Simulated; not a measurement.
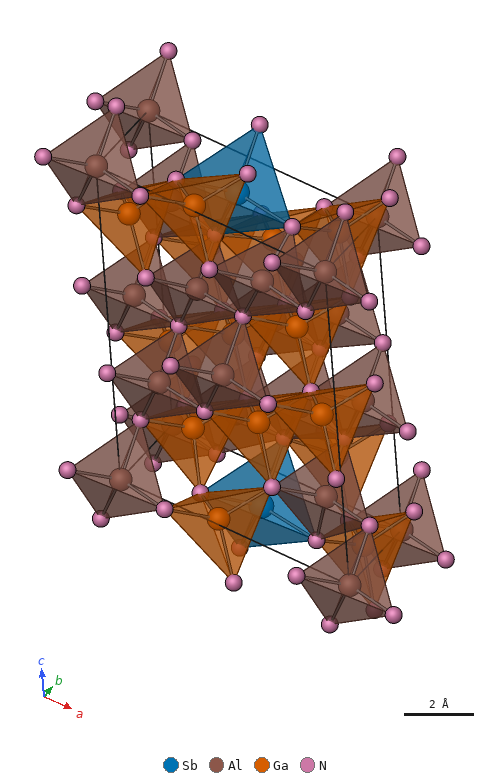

Fig. 1: The input geometry (polyhedral view of the cell of the calculation, seen slightly off an axis; polyhedra are completed across the faces of the cell). An atom can appear more than once, as a periodic image.

# Single-point calculation of Al₁₁Ga₁₂SbN₂₄ (part 1 of 2)

The run: single-point calculation of Al₁₁Ga₁₂SbN₂₄ (defect cell, 48 atoms in the cell). Method and program: DFT PBE, scalar-relativistic, plane waves, PAW, spin-polarised.

The structure derives from a Materials Project entry.

Log:
```
Engine: dft, x86_64-unknown-linux-gnu
Pseudopotentials: kind: paw
Pseudopotential: Sb, paw, valence charge 15, recommended cutoff 420 eV (normal), Sb.paw
Pseudopotential: Al, paw, valence charge 3, recommended cutoff 420 eV (normal), Al.paw
Pseudopotential: Ga, paw, valence charge 13, recommended cutoff 420 eV (normal), Ga.paw
Pseudopotential: N, paw, valence charge 5, recommended cutoff 420 eV (normal), N.paw
Functional definition: PBE
  parameter kappa = 0.804
  parameter beta = 0.06672455060314922
  exchange = pbe_x(kappa = kappa, mu = beta*pi^2/3)
  correlation = pbe_c(beta = beta)
Crystal: 48 atoms, lattice volume = 524.007 Å³
Basis set: ecut = 420 eV, 10241 PW (Γ), exchange–correlation on 100×100×144 points (8 copies of the dense FFT grid, shifted against one another)
Bands: 211, of which v1, the nominal top of the filled ones, is band 162 counted from 1 (161 counted from 0)
Symmetry: 1 space group operations
Space group: P1 (ITA 1), of the structure as read, at distance tolerance 8.1e-5 Å
Magnetic group: BNS 1.1 (UNI 1), of the structure as read, at distance tolerance 8.1e-5 Å
k-points: 8
Non-local potential: Sb, projectors of the file, l = 0: 2, l = 1: 2, l = 2: 2, l = 3: 2
Non-local potential: Al, projectors of the file, l = 0: 2, l = 1: 2, l = 2: 1
Non-local potential: Ga, projectors of the file, l = 0: 2, l = 1: 2, l = 2: 3, l = 3: 1
Non-local potential: N, projectors of the file, l = 0: 2, l = 1: 2, l = 2: 1
PAW form: soft (Blöchl's): semilocal exchange-correlation on the pseudo side does not see the compensation charge
PAW one-centre angular grid: Sb, 590 points (default); XC on 64 Gauss nodes
PAW one-centre angular grid: Al, 110 points (default); XC on 64 Gauss nodes
PAW one-centre angular grid: Ga, 590 points (default); XC on 64 Gauss nodes
PAW one-centre angular grid: N, 110 points (default); XC on 64 Gauss nodes
Initial density: superposition of atomic densities (chi_scale 0.1, normalization cell, long waves kept (reshape's long-wave potential 0.18 eV rms))
Starting moments: Σ|m| = 1 μB on 5 of 48 sites
Initial wavefunctions: pseudopotential atomic-orbital guess
Functional: x = pbe(κ = 0.804, μ = 0.2195149727645171), c = pbe(β = 0.06672455060314922)
SCF iter   1: F=—  HF=-67072.660559 eV  |F-HF|=—  |Δ(HF+E_count)|=         —  Δρ=6.43e-2 (↑6.24e-2 ↓6.43e-2)  dr2=9.22e1  dr2_m=9.37e-2  M=0.000 μB ∫|m|=0.226 μB  β_m=0.30  ethr=3.10e-3  ⟨swp⟩=6.0  Hψ=14297  notcnv=0  defer=129
preconditioner: auto → Resta (q_TF=auto, 2.518 Å⁻¹)  ε∞=4.0  [insulator: Δε(μ)=0.443 eV  Ē_g=16.976 eV  σ=0.050 eV  W_gap=1.00  n_scr=134 (ndim 8)  ℏωp=29.2 eV  f_vac=0.000  D(μ)=0.00/eV (n_scr^D=0)  ε∞_Penn≈4.0]
spin=Collinear: Resta preconditioning applied to the charge; magnetization (m = ρ↑ − ρ↓) channel mixes plain (no charge-response kernel on spin).
SCF iter   2: F=—  HF=-67052.661764 eV  |F-HF|=—  |Δ(HF+E_count)|=    2.00e1  Δρ=3.42e-2 (↑3.32e-2 ↓3.42e-2)  dr2=2.55e1  dr2_m=4.97e-2  M=0.000 μB ∫|m|=0.178 μB  β_m=0.30  ethr=3.10e-3  ⟨swp⟩=2.2  Hψ=6449  notcnv=0  defer=688
SCF iter   3: F=—  HF=-67046.080459 eV  |F-HF|=—  |Δ(HF+E_count)|=    6.58e0  Δρ=1.63e-2 (↑1.63e-2 ↓1.58e-2)  dr2=2.98e0  dr2_m=2.70e-2  M=0.000 μB ∫|m|=0.151 μB  β_m=0.30  ethr=3.10e-3  ⟨swp⟩=3.5  Hψ=5863  notcnv=0  defer=692
SCF iter   4: F=—  HF=-67045.508119 eV  |F-HF|=—  |Δ(HF+E_count)|=   5.72e-1  Δρ=3.53e-3 (↑3.31e-3 ↓3.53e-3)  dr2=1.49e-1  dr2_m=1.48e-2  M=0.000 μB ∫|m|=0.110 μB  β_m=0.30  ethr=9.19e-4  ⟨swp⟩=3.4  Hψ=4331  notcnv=0  defer=700
SCF iter   5: F=—  HF=-67045.549664 eV  |F-HF|=—  |Δ(HF+E_count)|=   4.15e-2  Δρ=2.53e-3 (↑2.32e-3 ↓2.53e-3)  dr2=5.65e-2  dr2_m=8.17e-3  M=0.000 μB ∫|m|=0.086 μB  β_m=0.30  ethr=4.61e-5  ⟨swp⟩=2.7  Hψ=4874  notcnv=0  defer=698
SCF iter   6: F=—  HF=-67045.574537 eV  |F-HF|=—  |Δ(HF+E_count)|=   2.49e-2  Δρ=1.26e-3 (↑1.26e-3 ↓1.05e-3)  dr2=5.38e-3  dr2_m=4.57e-3  M=0.000 μB ∫|m|=0.068 μB  β_m=0.30  ethr=1.74e-5  ⟨swp⟩=2.0  Hψ=4246  notcnv=0  defer=698
SCF iter   7: F=—  HF=-67045.578088 eV  |F-HF|=—  |Δ(HF+E_count)|=   3.55e-3  Δρ=7.90e-4 (↑7.69e-4 ↓7.90e-4)  dr2=1.22e-3  dr2_m=2.59e-3  M=0.000 μB ∫|m|=0.054 μB  β_m=0.30  ethr=1.66e-6  ⟨swp⟩=2.0  Hψ=4334  notcnv=0  defer=698
Mixer restart at iter 7: flushing history
spin-set hold released at iteration 7 (site moments contracting): the magnetisation degrees of freedom join the quasi-Newton model from the next iteration; the mixer history was flushed
SCF iter   8: F=—  HF=-67045.578918 eV  |F-HF|=—  |Δ(HF+E_count)|=   8.30e-4  Δρ=5.94e-4 (↑5.83e-4 ↓5.94e-4)  dr2=6.60e-4  dr2_m=1.49e-3  M=0.000 μB ∫|m|=0.043 μB  β_m=0.65  ethr=3.77e-7  ⟨swp⟩=2.0  Hψ=2955  notcnv=0  defer=698
SCF iter   9: F=—  HF=-67045.580335 eV  |F-HF|=—  |Δ(HF+E_count)|=   1.42e-3  Δρ=7.67e-5 (↑6.83e-5 ↓7.67e-5)  dr2=5.02e-5  dr2_m=1.59e-5  M=0.000 μB ∫|m|=0.007 μB  β_m=0.72  ethr=2.04e-7  ⟨swp⟩=2.0  Hψ=5190  notcnv=0  defer=698
SCF iter  10: F=—  HF=-67045.580745 eV  |F-HF|=—  |Δ(HF+E_count)|=   4.10e-4  Δρ=3.75e-5 (↑3.75e-5 ↓3.65e-5)  dr2=2.12e-5  dr2_m=2.34e-6  M=0.000 μB ∫|m|=0.003 μB  β_m=0.72  ethr=1.55e-8  ⟨swp⟩=2.0  Hψ=5887  notcnv=0  defer=698
SCF iter  11: F=—  HF=-67045.580748 eV  |F-HF|=—  |Δ(HF+E_count)|=   3.30e-6  Δρ=1.14e-5 (↑1.14e-5 ↓8.89e-6)  dr2=1.64e-6  dr2_m=9.71e-8  M=0.000 μB ∫|m|=0.001 μB  β_m=0.69  ethr=6.53e-9  ⟨swp⟩=2.0  Hψ=5159  notcnv=0  defer=698
SCF iter  12: F=—  HF=-67045.580748 eV  |F-HF|=—  |Δ(HF+E_count)|=   3.73e-7  Δρ=3.08e-6 (↑2.89e-6 ↓3.08e-6)  dr2=1.82e-7  dr2_m=6.25e-9  M=0.000 μB ∫|m|=0.000 μB  β_m=0.75  ethr=5.05e-10  ⟨swp⟩=2.0  Hψ=5182  notcnv=0  defer=698
SCF iter  13: F=—  HF=-67045.580748 eV  |F-HF|=—  |Δ(HF+E_count)|=   1.05e-7  Δρ=1.29e-6 (↑1.15e-6 ↓1.29e-6)  dr2=3.16e-8  dr2_m=1.14e-9  M=0.000 μB ∫|m|=0.000 μB  β_m=0.82  ethr=3.09e-11  ⟨swp⟩=13.2  Hψ=17548  notcnv=0
SCF iter  14: F=-67045.580748 eV  HF=-67045.580748 eV  |F-HF|=1.29e-8  |Δ(HF+E_count)|=   1.31e-8  Δρ=9.04e-7 (↑8.94e-7 ↓9.04e-7)  dr2=1.43e-8  dr2_m=2.64e-10  M=0.000 μB ∫|m|=0.000 μB  ethr=9.76e-12  ⟨swp⟩=3.0  Hψ=8536  notcnv=0
SCF 1 converged in 14 iterations: F = -67045.580748 eV  dr2 = 1.43e-8
  greatest PAW one-centre occupation: 0.997 electrons in one spin orbital (limit 2), on the Sb atom at site 0 (counted from 0), in its partial waves of l = 2
```

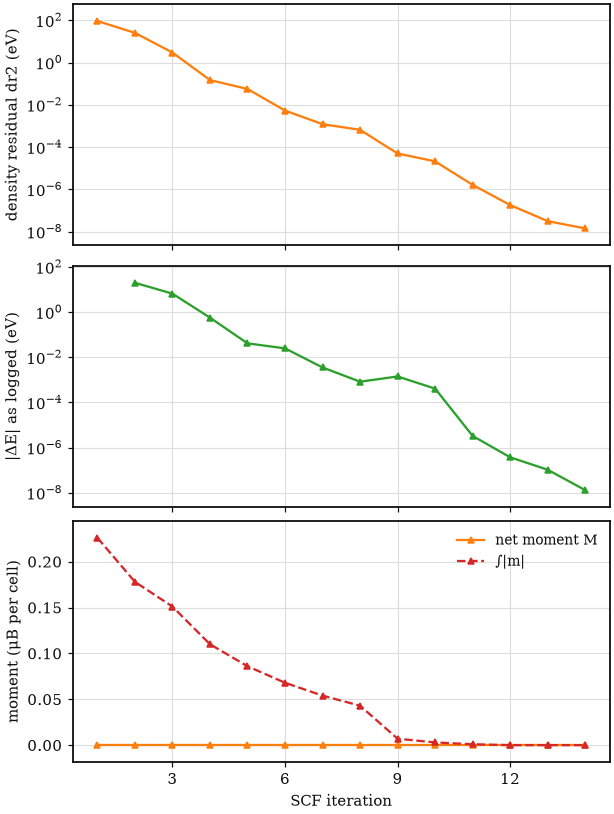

Fig. 2: Convergence of the self-consistent field: density residual dr2, size of the energy change and magnetic moment against the SCF iteration. The residual falls at every step. The net moment stays at 0.0 μB per cell, and ∫|m| falls to zero.

```
WARN: the starting moments were not kept: the SCF closed with an absolute magnetisation of 2.7e-5 μB, where they sum to 1 μB in size (5 sites). That is at most 0.1 of that sum. Measured as dr2_m measures the in/out step, that magnetisation stands 6.5e-11 eV from none, at or under the dr2_threshold of 1.0e-7 eV: it is no larger than a step whose dr2_m would equal this threshold. The system may hold no moment; this SCF shows only that its start led to no more than that. To try another start: raise the starting moments (crystal.atoms[].spin, magnetization.per_species, magnetization.initial_magnetization, or on a non-collinear deck that types none of these the spinor_matrix: blocks that start its atoms; where the total moment is fixed, keep their sum and leave initial_magnetization as it is; typed ones take the place of any that the run laid by itself, positive ones on a crystal's lanthanoids without a Hubbard term where scf.initial_density.shell_occupations: [] is typed) or, if the notice of its spin-set hold's release reads "site moments contracting" or "site moments show no strong build", lengthen the hold (scf.mixing.spin_hold: { on: { confirm: 4 } }). Each may lead to a state that holds a moment. A second SCF, from the converged charge density, with the starting moments and any scf.initial_density.shell_occupations laid on it anew, would have followed, and was not run: the deck does not ask for one (magnetization.retry_lost_moments is false, the default). To let it run, set magnetization.retry_lost_moments: true and run the deck again, where that key's refused combinations let it; where memory then withholds it, that run's warning says so.
SCF converged after 14 iterations
Magnetization: 0.0000 μB (162.0000 up, 162.0000 down)
Absolute magnetization: 0.0000 μB (∫|ρ↑−ρ↓|, with the PAW one-centre terms)
Spin contamination: 0.0000 ħ² per cell (⟨S²⟩ above its minimum at these occupations)
Per-site moments (μB) at R_I (Å): [(3.5434890589484906e-7, 0.9021908434222607), (2.417808242315108e-9, 0.7836969870156112), (8.631245150556916e-8, 0.7624874885093516), (6.056317149879298e-8, 0.7684809053531082), (4.316767609021483e-9, 0.7655399809203268), (6.186172342257958e-8, 0.7726989398025274), (-3.1991162634559956e-9, 0.7792448769281611), (-1.406024619290802e-9, 0.7795845783323389), (4.83243590071184e-9, 0.767300835917323), (9.933049499436065e-8, 0.7705530579474611), (7.28658865759466e-8, 0.7630779823965611), (1.0721191232910758e-7, 0.765428983415195), (4.709122729215501e-8, 0.7881916981380009), (5.373769424708681e-8, 0.7939219578781279), (-2.3609260688345944e-9, 0.7964810349266193), (1.4316181051876538e-9, 0.7931366417834561), (-3.184381798260161e-9, 0.7954443249685738), (-2.3686939493364188e-9, 0.7947547288261125), (-4.977975171889158e-10, 0.7967493726508319), (1.5856161052808616e-9, 0.7932928931288942), (7.509604814653963e-8, 0.793797625262761), (6.16985133168091e-8, 0.7907013718149958), (8.199020248991957e-8, 0.7912020884816705), (7.015776116579482e-8, 0.7952238910933416), (1.3303496335711428e-7, 0.7655399809203268), (-6.692258617153407e-7, 0.7684809053531082), (1.3103277401153474e-7, 0.7728921705294464), (4.982943793456151e-8, 0.7848611619344128), (1.4074582005388087e-7, 0.7719877083258792), (1.1693806132787409e-7, 0.7713060020565929), (6.230585380203862e-8, 0.7707034564779958), (6.917412604925894e-8, 0.7862115371454269), (-3.2492983115494155e-6, 0.7630779823965611), (2.3519796403314865e-7, 0.767300835917323), (-3.947902476883156e-6, 0.7624874885093516), (1.8693109364389826e-7, 0.7845322542117268), (-2.449441295220388e-6, 0.7881916981380009), (-2.991605801357483e-8, 0.7944355700058607), (1.419406973107063e-7, 0.7775892675728165), (1.079634757476713e-7, 0.7728628540716304), (7.808152321092739e-8, 0.7740938411612908), (6.142571523411675e-8, 0.7780143919219226), (-1.2824142609784587e-8, 0.7792448769281611), (-2.4229564002711977e-8, 0.7795845783323389), (7.695128156195019e-8, 0.7728156095151587), (6.204570799925843e-8, 0.7793219616826832), (1.346317818849235e-7, 0.7743326670447079), (1.2616003410850368e-7, 0.7761318076847143)]
Free energy (F): -67045.580748 eV
Harris-Foulkes:  -67045.580748 eV  (|F-HF|=1.29e-8)
Internal energy: -67045.580748 eV  (E = F + TS)
E sigma→0 (E₀):  -67045.580748 eV
Fermi energy:    11.653173 eV
--- Per-component energies (eV) ---
  E_band       = -22.533385
  E_kinetic    = 5083.018025
  E_local      = -31589.060176  (includes V_loc(G=0)·N_el)
  E_nonlocal   = 6715.586341
  E_hartree    = 14382.892745
  E_xc         = -2873.551967
  E_vxc        = -2982.054764  (∫ρ·V_xc dr)
  E_paw        = -36693.575165  (= ΣΔE_a)
  E_vpaw       = -6015.819686  (= ΣTr[D̂ρ^β])
  E_aug_tail   = 0.001473  (compensation charges beyond the density's cutoff)
  E_ewald      = -22070.892024
  E_smearing   = -0.000000  (= −TS)
  E_closure    = 0.000000  (closes the sum)
  Σ components = -67045.580748   (vs F -67045.580748, Δ=0.00e0)
--- Forces (eV/Å), atoms counted from 1 ---
  atom   1  Sb     0.02527649    -0.01267989    -0.02199820
  atom   2  Al    -0.00756403    -0.00545481    -0.01628539
  atom   3  Al     0.00335587    -0.03313250     0.00326292
  atom   4  Al     0.01152305     0.00520440    -0.00797806
  atom   5  Al    -0.01426521     0.00893523    -0.01260961
  atom   6  Al     0.00781611    -0.00105532     0.01462097
  atom   7  Al    -0.00378443    -0.00510608     0.00809404
  atom   8  Al     0.00439551    -0.00496640    -0.00342326
  atom   9  Al    -0.00293665     0.01073164     0.00347740
  atom  10  Al     0.01441107     0.01783803    -0.00836882
  atom  11  Al     0.00490024    -0.01192149    -0.01768070
  atom  12  Al     0.03901842     0.03000977     0.00950474
  atom  13  Ga     0.00856971    -0.01570351     0.02205920
  atom  14  Ga     0.02061129     0.00243222     0.01492434
  atom  15  Ga    -0.01789842     0.01758930    -0.00245233
  atom  16  Ga    -0.00888524    -0.00307834     0.00821245
  atom  17  Ga    -0.01393760    -0.01011356    -0.00514220
  atom  18  Ga     0.01066554    -0.00473570     0.00420878
  atom  19  Ga    -0.01578555    -0.00237800     0.00432928
  atom  20  Ga    -0.00412100     0.01079712    -0.00845964
  atom  21  Ga     0.01103244    -0.01185206     0.02296017
  atom  22  Ga     0.00938650    -0.00480202     0.00628594
  atom  23  Ga    -0.02091950     0.01457311    -0.02392899
  atom  24  Ga    -0.00952717    -0.00121726    -0.00020969
  atom  25  N      0.00312697     0.00795232     0.01180067
  atom  26  N     -0.01262244     0.02785986     0.02825779
  atom  27  N      0.00574715    -0.00917902    -0.00015372
  atom  28  N      0.00716727     0.00370394    -0.00482301
  atom  29  N      0.00500577    -0.01156802    -0.01217430
  atom  30  N      0.00152141     0.01598249    -0.00738371
  atom  31  N      0.00316540     0.00302777    -0.00945775
  atom  32  N      0.00100413    -0.01206434     0.00376716
  atom  33  N     -0.03992456     0.00514648     0.01793639
  atom  34  N     -0.00286614    -0.01414175     0.00667263
  atom  35  N      0.00379694    -0.01459858     0.02124603
  atom  36  N      0.00776353     0.00061794     0.00167611
  atom  37  N     -0.02502734     0.00993376    -0.03503118
  atom  38  N      0.01487688     0.00093094    -0.00418734
  atom  39  N     -0.00188050    -0.00855941     0.00684480
  atom  40  N     -0.02092985    -0.00174908     0.00842728
  atom  41  N      0.00547305     0.00803959    -0.00053656
  atom  42  N     -0.00942348    -0.02598714    -0.00458683
  atom  43  N     -0.00438114     0.00055868    -0.01442960
  atom  44  N      0.00392142     0.01449616    -0.00392229
  atom  45  N     -0.01258284    -0.00134192    -0.01513554
  atom  46  N      0.01596119     0.00673128     0.00586227
  atom  47  N     -0.00775935     0.01079660     0.01997854
  atom  48  N      0.00750434    -0.00648779    -0.01404479
  max |Σ_I F_I| component: 2.47e-5 eV/Å
--- Band table (eV; the first three rows and the last of 16) ---
  k-point 0 ↑: bands = ["-18.8718", "-18.8692", "-18.8635", "-18.8531", "-18.8472", "-6.8103", "-6.0754", "-6.0534", "-5.8543", "-5.8455", "-5.8334", "-5.8217", "-5.7294", "-5.6661", "-5.6647", "-5.6265", "-5.6005", "-5.4804", "-5.2839", "-5.2537", "-5.2444", "-5.2269", "-5.1811", "-5.1520", "-4.9867", "-4.9030", "-4.9005", "-4.8625", "-4.8064", "-4.2434", "-4.2410", "-4.1730", "-4.1714", "-4.1577", "-4.1523", "-4.1480", "-4.1450", "-4.1382", "-4.1307", "-4.1238",
      "-4.1209", "-4.1176", "-4.0916", "-4.0794", "-4.0764", "-4.0738", "-4.0712", "-4.0642", "-4.0548", "-4.0525", "-4.0464", "-4.0407", "-4.0281", "-4.0076", "-4.0044", "-4.0007", "-3.9986", "-3.9930", "-3.9884", "-3.9765", "-3.9741", "-3.9543", "-3.9341", "-3.9201", "-3.8984", "-3.8923", "-3.8910", "-3.8840", "-3.8594", "-3.8532", "-3.8360", "-3.8346", "-3.4631", "-3.4545", "-3.3915", "-3.3737", "-3.3690", "-3.3661", "-3.3301", "-3.2288",
      "-3.1971", "-3.1474", "-2.7546", "-2.7340", "-2.6680", "-2.6474", "-2.5915", "-2.3649", "-2.3573", "1.3019", "2.3308", "2.3736", "2.4390", "2.8241", "3.1554", "3.3651", "3.3688", "3.6841", "3.7078", "3.7934", "3.8329", "3.8946", "4.0350", "4.0492", "4.0806", "4.2506", "4.3703", "4.5884", "4.6730", "4.7459", "4.7900", "4.8381", "5.0003", "5.0893", "5.1033", "5.4102", "5.4699", "5.9961", "6.0178", "6.1196",
      "6.2340", "6.2606", "6.2617", "6.4594", "6.5677", "6.6556", "6.7079", "6.7648", "6.8297", "6.9012", "6.9259", "6.9897", "7.0086", "7.0256", "7.0473", "7.0598", "7.0911", "7.0975", "7.1192", "7.2044", "7.2534", "7.2863", "7.3199", "7.3266", "7.3822", "7.3890", "7.4135", "7.4501", "7.4900", "7.5097", "7.5943", "7.8441", "7.8706", "7.9236", "7.9951", "8.0838", "8.1436", "8.1898", "8.8416", "8.9436",
      "8.9511", "10.8268", "12.1763", "12.6486", "12.9363", "12.9925", "13.6490", "13.8792", "14.0978", "14.1156", "14.3724", "14.5532", "14.5775", "14.7166", "14.7544", "14.7913", "14.9764", "15.0918", "15.1512", "15.2557", "15.3648", "15.4030", "15.8641", "15.9506", "16.1474", "16.4485", "16.7208", "16.7896", "16.9142", "16.9944", "17.0479", "17.1294", "17.2312", "17.2636", "17.2870", "17.3236", "17.3283", "17.4457", "17.5025", "17.6274",
      "17.7937", "17.8615", "17.9240", "17.9363", "18.0282", "18.1280", "18.2803", "18.3141", "18.3389", "18.5015", "18.6187"]
```

The run behind this (48 atoms in its input) took 1.9 min of wall time on 4 threads of AMD EPYC 9R45 (Zen 5), with a peak memory of 3.2 GiB. The command was `dft run input.yaml --threads 4 --pin off --max-ram 10240MiB --backend cpu --events-out ev --progress --plain --runs-dir out`. The host was shared with other jobs. The program was a development build.
